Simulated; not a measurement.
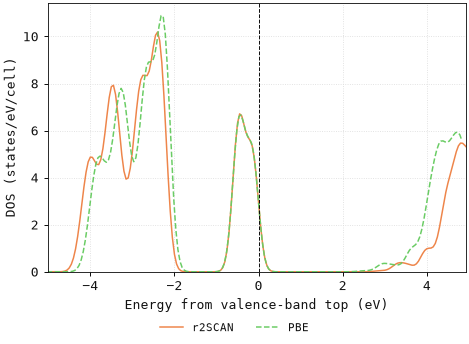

Total densities of states of Sr$_{2}$BBrN$_{2}$, space group P-1, 6 atoms in the cell, shear (xy) strain −3.7%, by two methods on the same cell. The curves are built from the levels of the k mesh with Gaussians 0.3 eV wide, which also blur the band edges. Each is counted from its own valence-band top.

### What changes from one method to the other?

r2SCAN gives a gap of 2.80 eV and PBE gives a gap of 2.42 eV.

Settings. r2SCAN: DFT, r2SCAN, plane waves, PAW, no spin polarisation, 8×8×8 k mesh, 500 eV cutoff. PBE: DFT, PBE, plane waves, PAW, no spin polarisation, 8×8×8 k mesh, 420 eV cutoff.

Wall-clock times with 6 atoms in the input: PBE single point, 20 s; r2SCAN single point, 36 s. They ran on 4 threads of Arm Neoverse V1. This isn't a like-for-like benchmark. The hosts were shared, and the program was a development build.
